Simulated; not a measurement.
**Geometry relaxation, with input and output: La2PdO4 (part 1 of 2)**

- system: La2PdO4 (7 atoms in the cell)
- method: DFT PBE, scalar-relativistic, plane waves, PAW, no spin polarisation

The structure derives from an entry of the Crystallography Open Database.

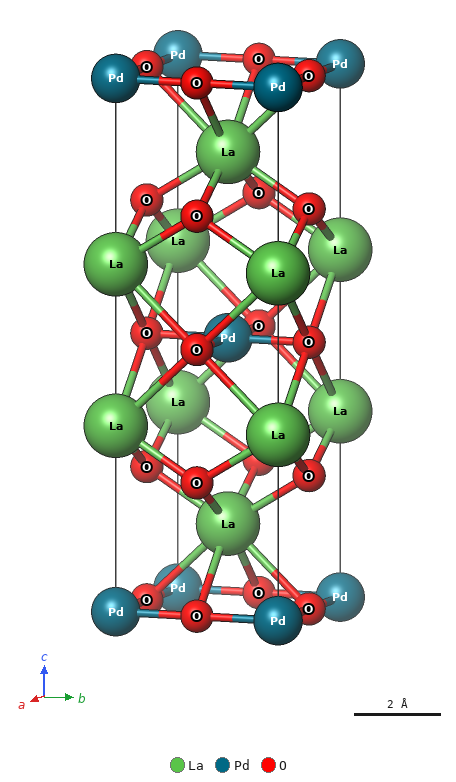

*The starting structure (ball-and-stick view of the cell 2 times as large as that of the calculation, set on its symmetry axes, seen slightly off an axis). An atom can appear more than once, as a periodic image.*

Summary:

- outcome: converged
- space group (tolerance 0.01 Å): I4/mmm (139)
- electrons treated: 64
- free energy: −21750.8230 eV
- Fermi energy: 11.191 eV
- gap on the k-point mesh: none (metallic)
- pressure: 0.01 GPa
- final volume: 105.78 Å³
- largest force (length of the vector) at the end: 0.001 eV/Å
- final cell: a = 6.959 Å, b = 6.959 Å, c = 6.959 Å, α = 145.84°, β = 145.84°, γ = 49.08°
- hardware: 8 threads of Arm Neoverse V1, 24 GiB of memory available, shared host
- wall time: 29 s (CPU time 3.7 min)
- peak memory: 0.79 GiB

Input file:
```yaml
crystal:
  lattice:
    - [-2.0423300486, 2.0423300486, 6.3340878294]
    - [2.0423300486, -2.0423300486, 6.3340878294]
    - [2.0423300486, 2.0423300486, -6.3340878294]
  atoms:
    - { symbol: La, position: [0.3485411756, 0.3485411756, 0.0] }
    - { symbol: La, position: [0.6514588244, 0.6514588244, 0.0] }
    - { symbol: Pd, position: [0.0, 0.0, 0.0] }
    - { symbol: O, position: [0.5, 0.0, 0.5] }
    - { symbol: O, position: [0.0, 0.5, 0.5] }
    - { symbol: O, position: [0.75, 0.25, 0.5] }
    - { symbol: O, position: [0.25, 0.75, 0.5] }
basis:
  ecutwfc: 420
kpoints:
  mp_grid: { grid: [10, 10, 10] }
hamiltonian:
  xc: pbe
scf:
  occupations: { method: gaussian, width: 0.05 }
output:
  forces: true
  stress: true
  eigenvalues: true
relax:
  adjacent_minimum: "off"
  f_tol: 0.005
  max_steps: 80
  cell: { stress_tol: 0.05 }
```

Launch command:
```bash
dft run input.yaml --threads 8 --pin off --max-ram 14336MiB --backend cpu --events-out ev --progress --plain --runs-dir out
```

Log:
```
basis.fft_grid_basis auto: the FFT boxes are laid along the combinations [[1, 0, 1], [0, 1, 1], [0, 0, 1]] of the cell's own vectors, 4.085, 4.085 and 6.962 Å long. The dense box has 30×30×48 points. Along the cell's own vectors, as sized, it would have 48×48×48, 2.56 times as many. Of the 16 symmetry operations that the crystal satisfies within crystal.symmetry.tolerance (time reversal apart; of a slab, those that keep its plane) the dense box along the cell's own vectors carries 16, and the one as laid loses 12 of those. basis.fft_grid_basis: typed keeps the cell's own vectors: state it where this run's energies or levels are differenced outside the engine with another run's, or held beside a run that keeps those vectors.
Engine: dft, aarch64-unknown-linux-gnu
Pseudopotentials: kind: paw
Pseudopotential: La, paw, valence charge 11, recommended cutoff 420 eV (normal), La.paw
Pseudopotential: Pd, paw, valence charge 18, recommended cutoff 420 eV (normal), Pd.paw
Pseudopotential: O, paw, valence charge 6, recommended cutoff 420 eV (normal), O.paw
Functional definition: PBE
  parameter kappa = 0.804
  parameter beta = 0.06672455060314922
  exchange = pbe_x(kappa = kappa, mu = beta*pi^2/3)
  correlation = pbe_c(beta = beta)
Crystal: 7 atoms, lattice volume = 105.681 Å³
Basis set: ecut = 420 eV, 2073 PW (Γ), FFT grids on a1+a3, a2+a3, a3, exchange–correlation on 60×60×96 points (8 copies of the dense FFT grid, shifted against one another)
Bands: 39, of which v1, the nominal top of the filled ones, is band 32 counted from 1 (31 counted from 0)
Symmetry: 16 space group operations
Space group: I4/mmm (ITA 139), of the structure as read, at distance tolerance 4.7e-5 Å
k-points: 102 of 1000
Non-local potential: La, projectors of the file, l = 0: 3, l = 1: 2, l = 2: 2, l = 3: 3
Non-local potential: Pd, projectors of the file, l = 0: 2, l = 1: 2, l = 2: 2, l = 3: 1
Non-local potential: O, projectors of the file, l = 0: 2, l = 1: 2, l = 2: 1
PAW form: soft (Blöchl's): semilocal exchange-correlation on the pseudo side does not see the compensation charge
PAW one-centre angular grid: La, 590 points (default); XC on 64 Gauss nodes
PAW one-centre angular grid: Pd, 590 points (default); XC on 64 Gauss nodes
PAW one-centre angular grid: O, 110 points (default); XC on 64 Gauss nodes
Initial density: superposition of atomic densities (neutral atoms: chi_scale 0, normalization atom), corrected by the library's trained network
Initial wavefunctions: pseudopotential atomic-orbital guess
Functional: x = pbe(κ = 0.804, μ = 0.2195149727645171), c = pbe(β = 0.06672455060314922)
SCF iter   1: F=—  HF=-21750.821874 eV  |F-HF|=—  |Δ(HF+E_count)|=         —  Δρ=2.65e-3  dr2=3.60e-3  ethr=1.77e-3  ⟨swp⟩=7.2  Hψ=16939  notcnv=0  defer=31
preconditioner: auto → Kerker (q_TF=auto, 2.510 Å⁻¹)  [metal: Δε(μ)=0.003 eV  Ē_g=11.239 eV  σ=0.050 eV  W_gap=0.04  n_scr=32 (ndim 8)  ℏωp=26.0 eV  f_vac=0.006  D(μ)=4.92/eV (n_scr^D=32)]
SCF iter   2: F=—  HF=-21750.822877 eV  |F-HF|=—  |Δ(HF+E_count)|=   1.00e-3  Δρ=1.55e-3  dr2=2.48e-3  ethr=5.63e-6  ⟨swp⟩=2.6  Hψ=8402  notcnv=0  defer=116
SCF iter   3: F=—  HF=-21750.822999 eV  |F-HF|=—  |Δ(HF+E_count)|=   1.22e-4  Δρ=6.84e-4  dr2=4.17e-4  ethr=3.87e-6  ⟨swp⟩=2.2  Hψ=6077  notcnv=0  defer=118
SCF iter   4: F=—  HF=-21750.822914 eV  |F-HF|=—  |Δ(HF+E_count)|=   8.55e-5  Δρ=1.94e-4  dr2=1.93e-4  ethr=6.51e-7  ⟨swp⟩=2.0  Hψ=6694  notcnv=0  defer=118
SCF iter   5: F=—  HF=-21750.822878 eV  |F-HF|=—  |Δ(HF+E_count)|=   3.57e-5  Δρ=1.18e-4  dr2=8.59e-5  ethr=3.01e-7  ⟨swp⟩=1.0  Hψ=3731  notcnv=0  defer=118
SCF iter   6: F=—  HF=-21750.822903 eV  |F-HF|=—  |Δ(HF+E_count)|=   2.50e-5  Δρ=9.81e-5  dr2=1.76e-5  ethr=1.34e-7  ⟨swp⟩=2.3  Hψ=5377  notcnv=0  defer=123
SCF iter   7: F=—  HF=-21750.822899 eV  |F-HF|=—  |Δ(HF+E_count)|=   3.75e-6  Δρ=4.86e-5  dr2=3.76e-6  ethr=2.76e-8  ⟨swp⟩=2.0  Hψ=5633  notcnv=0  defer=128
SCF iter   8: F=—  HF=-21750.822899 eV  |F-HF|=—  |Δ(HF+E_count)|=   5.36e-7  Δρ=1.03e-5  dr2=1.38e-7  ethr=5.88e-9  ⟨swp⟩=2.0  Hψ=5944  notcnv=0  defer=128
SCF iter   9: F=-21750.822899 eV  HF=-21750.822899 eV  |F-HF|=1.00e-8  |Δ(HF+E_count)|=   3.68e-8  Δρ=4.14e-6  dr2=2.83e-8  ethr=1.56e-10  ⟨swp⟩=14.2  Hψ=19608  notcnv=0
SCF 1 converged in 9 iterations: F = -21750.822899 eV  dr2 = 2.83e-8
  greatest PAW one-centre occupation: 0.999 electrons in one spin orbital (limit 2), on the Pd atom at site 2 (counted from 0), in its partial waves of l = 0
relax step   1: F+E_penalty+E_count = -21750.82289872 eV  Δ(F+E_penalty+E_count) = +0.000e0 eV  max|allowed force component| = 2.653e-2 eV/Å  Δτ_max = 0.0000 Å  P = +0.204 GPa  Ω = 105.681 Å³  (9 SCF iters, dr2 threshold 1.00e-7 eV, accepted)
Crystal: 7 atoms, lattice volume = 105.767 Å³
Initial density: handed on by an earlier stage of this run
Initial wavefunctions: those handed on with the density
iter 1 solved again at ethr=3.77e-7 eV; its pass at ethr=3.10e-3 eV (dr2=2.41e-4 eV) is discarded
SCF iter   1: F=—  HF=-21750.822595 eV  |F-HF|=—  |Δ(HF+E_count)|=         —  Δρ=4.74e-4  dr2=2.40e-4  ethr=3.77e-7  ⟨swp⟩=2.0  Hψ=22196  notcnv=0
preconditioner: auto → Kerker (q_TF=auto, 2.509 Å⁻¹)  [metal: Δε(μ)=0.003 eV  Ē_g=11.248 eV  σ=0.050 eV  W_gap=0.03  n_scr=32 (ndim 8)  ℏωp=26.0 eV  f_vac=0.006  D(μ)=4.91/eV (n_scr^D=32)]
SCF iter   2: F=—  HF=-21750.822562 eV  |F-HF|=—  |Δ(HF+E_count)|=   3.24e-5  Δρ=1.84e-4  dr2=4.93e-5  ethr=3.75e-7  ⟨swp⟩=2.0  Hψ=5088  notcnv=0
SCF iter   3: F=—  HF=-21750.822603 eV  |F-HF|=—  |Δ(HF+E_count)|=   4.04e-5  Δρ=8.67e-5  dr2=2.00e-5  ethr=7.70e-8  ⟨swp⟩=1.6  Hψ=5532  notcnv=0
SCF iter   4: F=—  HF=-21750.822599 eV  |F-HF|=—  |Δ(HF+E_count)|=   3.73e-6  Δρ=2.94e-5  dr2=3.08e-6  ethr=3.13e-8  ⟨swp⟩=2.1  Hψ=6019  notcnv=0
SCF iter   5: F=—  HF=-21750.822598 eV  |F-HF|=—  |Δ(HF+E_count)|=   7.75e-7  Δρ=1.46e-5  dr2=5.32e-7  ethr=4.82e-9  ⟨swp⟩=2.2  Hψ=6328  notcnv=0
SCF iter   6: F=-21750.822598 eV  HF=-21750.822598 eV  |F-HF|=4.20e-8  |Δ(HF+E_count)|=   7.78e-8  Δρ=6.78e-6  dr2=8.71e-8  ethr=3.13e-10  ⟨swp⟩=8.4  Hψ=19407  notcnv=0
SCF 2 converged in 6 iterations: F = -21750.822598 eV  dr2 = 8.71e-8
relax step   2: F+E_penalty+E_count = -21750.82259793 eV  Δ(F+E_penalty+E_count) = +3.008e-4 eV  max|allowed force component| = 6.539e-2 eV/Å  Δτ_max = 0.0037 Å  P = -0.051 GPa  Ω = 105.767 Å³  energy of the carried Pulay correction = -2.525e-4 eV  (6 SCF iters, dr2 threshold 2.00e-7 eV, rejected (line search))
Crystal: 7 atoms, lattice volume = 105.769 Å³
iter 1 solved again at ethr=1.92e-7 eV; its pass at ethr=3.10e-3 eV (dr2=1.23e-4 eV) is discarded
SCF iter   1: F=—  HF=-21750.822745 eV  |F-HF|=—  |Δ(HF+E_count)|=         —  Δρ=3.51e-4  dr2=1.28e-4  ethr=1.92e-7  ⟨swp⟩=2.0  Hψ=22082  notcnv=0
preconditioner: auto → Kerker (q_TF=auto, 2.509 Å⁻¹)  [metal: Δε(μ)=0.002 eV  Ē_g=11.250 eV  σ=0.050 eV  W_gap=0.03  n_scr=32 (ndim 8)  ℏωp=26.0 eV  f_vac=0.005  D(μ)=4.91/eV (n_scr^D=32)]
SCF iter   2: F=—  HF=-21750.822728 eV  |F-HF|=—  |Δ(HF+E_count)|=   1.62e-5  Δρ=1.46e-4  dr2=2.74e-5  ethr=1.92e-7  ⟨swp⟩=2.0  Hψ=5053  notcnv=0
SCF iter   3: F=—  HF=-21750.822768 eV  |F-HF|=—  |Δ(HF+E_count)|=   3.95e-5  Δρ=6.80e-5  dr2=9.59e-6  ethr=4.28e-8  ⟨swp⟩=2.4  Hψ=5862  notcnv=0
SCF iter   4: F=—  HF=-21750.822767 eV  |F-HF|=—  |Δ(HF+E_count)|=   1.04e-6  Δρ=2.03e-5  dr2=8.90e-7  ethr=1.50e-8  ⟨swp⟩=2.0  Hψ=6075  notcnv=0
SCF iter   5: F=—  HF=-21750.822766 eV  |F-HF|=—  |Δ(HF+E_count)|=   4.17e-7  Δρ=1.03e-5  dr2=2.28e-7  ethr=1.39e-9  ⟨swp⟩=2.2  Hψ=6314  notcnv=0
SCF iter   6: F=—  HF=-21750.822766 eV  |F-HF|=—  |Δ(HF+E_count)|=   3.20e-8  Δρ=3.95e-6  dr2=5.52e-8  ethr=3.56e-10  ⟨swp⟩=2.5  Hψ=6857  notcnv=0
SCF iter   7: F=—  HF=-21750.822766 eV  |F-HF|=—  |Δ(HF+E_count)|=   3.39e-9  Δρ=1.88e-6  dr2=5.97e-9  ethr=8.63e-11  ⟨swp⟩=2.0  Hψ=6119  notcnv=0
SCF iter   8: F=—  HF=-21750.822766 eV  |F-HF|=—  |Δ(HF+E_count)|=  3.89e-10  Δρ=8.88e-7  dr2=1.34e-9  ethr=9.33e-12  ⟨swp⟩=2.1  Hψ=6733  notcnv=0
SCF iter   9: F=—  HF=-21750.822766 eV  |F-HF|=—  |Δ(HF+E_count)|=  7.28e-12  Δρ=3.06e-7  dr2=9.99e-11  ethr=2.10e-12  ⟨swp⟩=2.0  Hψ=5695  notcnv=0
SCF iter  10: F=-21750.822766 eV  HF=-21750.822766 eV  |F-HF|=1.09e-11  |Δ(HF+E_count)|=  1.82e-11  Δρ=9.91e-8  dr2=1.59e-11  ethr=1.00e-12  ⟨swp⟩=6.1  Hψ=15734  notcnv=0
SCF 3 converged in 10 iterations: F = -21750.822766 eV  dr2 = 1.59e-11
relax step   3: F+E_penalty+E_count = -21750.82276633 eV  Δ(F+E_penalty+E_count) = +1.324e-4 eV  max|allowed force component| = 8.159e-3 eV/Å  Δτ_max = 0.0005 Å  P = +0.055 GPa  Ω = 105.769 Å³  energy of the carried Pulay correction = -2.588e-4 eV  (10 SCF iters, accepted)
Crystal: 7 atoms, lattice volume = 105.780 Å³
iter 1 solved again at ethr=1.02e-8 eV; its pass at ethr=3.10e-3 eV (dr2=6.51e-6 eV) is discarded
SCF iter   1: F=—  HF=-21750.822707 eV  |F-HF|=—  |Δ(HF+E_count)|=         —  Δρ=8.78e-5  dr2=4.66e-6  ethr=1.02e-8  ⟨swp⟩=2.8  Hψ=22345  notcnv=0
preconditioner: auto → Kerker (q_TF=auto, 2.509 Å⁻¹)  [metal: Δε(μ)=0.002 eV  Ē_g=11.247 eV  σ=0.050 eV  W_gap=0.03  n_scr=32 (ndim 8)  ℏωp=26.0 eV  f_vac=0.005  D(μ)=4.91/eV (n_scr^D=32)]
SCF iter   2: F=—  HF=-21750.822752 eV  |F-HF|=—  |Δ(HF+E_count)|=   4.49e-5  Δρ=3.77e-5  dr2=6.96e-7  ethr=7.28e-9  ⟨swp⟩=2.0  Hψ=5834  notcnv=0
SCF iter   3: F=—  HF=-21750.822752 eV  |F-HF|=—  |Δ(HF+E_count)|=   2.58e-8  Δρ=1.36e-5  dr2=1.27e-7  ethr=1.09e-9  ⟨swp⟩=2.4  Hψ=6749  notcnv=0
SCF iter   4: F=—  HF=-21750.822752 eV  |F-HF|=—  |Δ(HF+E_count)|=   2.82e-8  Δρ=3.87e-6  dr2=2.23e-8  ethr=1.98e-10  ⟨swp⟩=2.3  Hψ=6425  notcnv=0
iter 5 did not close the SCF: its close was put off for the readings that it lacked (scf_convergence_deferred on its scf_iter line)
SCF iter   5: F=-21750.822752 eV  HF=-21750.822752 eV  |F-HF|=1.16e-9  |Δ(HF+E_count)|=   4.02e-9  Δρ=1.78e-6  dr2=6.34e-9  ethr=3.48e-11  ⟨swp⟩=2.0  Hψ=5136  notcnv=0
SCF iter   6: F=-21750.822752 eV  HF=-21750.822752 eV  |F-HF|=1.08e-9  |Δ(HF+E_count)|=   1.22e-9  Δρ=6.67e-7  dr2=1.61e-9  ethr=9.91e-12  ⟨swp⟩=2.8  Hψ=13641  notcnv=0
SCF 4 converged in 6 iterations: F = -21750.822752 eV  dr2 = 1.61e-9
relax step   4: F+E_penalty+E_count = -21750.82275207 eV  Δ(F+E_penalty+E_count) = +1.426e-5 eV  max|allowed force component| = 6.277e-4 eV/Å  Δτ_max = 0.0002 Å  P = +0.010 GPa  Ω = 105.780 Å³  energy of the carried Pulay correction = -2.910e-4 eV  (6 SCF iters, dr2 threshold 2.05e-8 eV, accepted)
Initial wavefunctions: pseudopotential atomic-orbital guess (no wavefunctions were taken with the density)
iter 1 solved again at ethr=7.42e-7 eV; its pass at ethr=3.10e-3 eV (dr2=4.75e-4 eV) is discarded
SCF iter   1: F=—  HF=-21750.822975 eV  |F-HF|=—  |Δ(HF+E_count)|=         —  Δρ=3.31e-5  dr2=3.45e-8  ethr=7.42e-7  ⟨swp⟩=3.2  Hψ=27643  notcnv=0  defer=3
eigensolver tolerance schedule: the retry pair's looser diagonalisation over-reported the residual by 13748.18 of it (diagonalisation noise at an unbounded share of the residual, at the tolerance the schedule requests for it); recorded, not acted on — ethr = c·dr2/N_el stays at c = 1.0e-1
preconditioner: auto → Kerker (q_TF=auto, 2.509 Å⁻¹)  [metal: Δε(μ)=0.002 eV  Ē_g=11.248 eV  σ=0.050 eV  W_gap=0.03  n_scr=32 (ndim 8)  ℏωp=26.0 eV  f_vac=0.005  D(μ)=4.91/eV (n_scr^D=32)]
SCF iter   2: F=—  HF=-21750.823026 eV  |F-HF|=—  |Δ(HF+E_count)|=   5.13e-5  Δρ=1.68e-5  dr2=1.00e-8  ethr=5.39e-11  ⟨swp⟩=3.2  Hψ=9169  notcnv=0
SCF iter   3: F=—  HF=-21750.823029 eV  |F-HF|=—  |Δ(HF+E_count)|=   3.09e-6  Δρ=1.80e-6  dr2=9.49e-10  ethr=1.56e-11  ⟨swp⟩=2.0  Hψ=5741  notcnv=0
SCF iter   4: F=—  HF=-21750.823029 eV  |F-HF|=—  |Δ(HF+E_count)|=   2.50e-8  Δρ=2.83e-7  dr2=2.81e-10  ethr=1.48e-12  ⟨swp⟩=2.0  Hψ=6356  notcnv=0
SCF iter   5: F=—  HF=-21750.823029 eV  |F-HF|=—  |Δ(HF+E_count)|=  2.91e-11  Δρ=1.97e-7  dr2=1.39e-10  ethr=1.00e-12  ⟨swp⟩=1.0  Hψ=3978  notcnv=0
SCF iter   6: F=-21750.823029 eV  HF=-21750.823029 eV  |F-HF|=3.27e-11  |Δ(HF+E_count)|=  2.18e-11  Δρ=1.38e-7  dr2=3.74e-11  ethr=1.00e-12  ⟨swp⟩=9.5  Hψ=17255  notcnv=0
SCF 5 converged in 6 iterations: F = -21750.823029 eV  dr2 = 3.74e-11
relax step   5: F+E_penalty+E_count = -21750.82302898 eV  Δ(F+E_penalty+E_count) = -2.769e-4 eV  max|allowed force component| = 6.710e-4 eV/Å  Δτ_max = 0.0000 Å  P = +0.014 GPa  Ω = 105.780 Å³  stress off target by 4.12e-2 GPa  SCF on the basis re-selected at this cell (its energy is not comparable with the rows above)  (6 SCF iters)
```
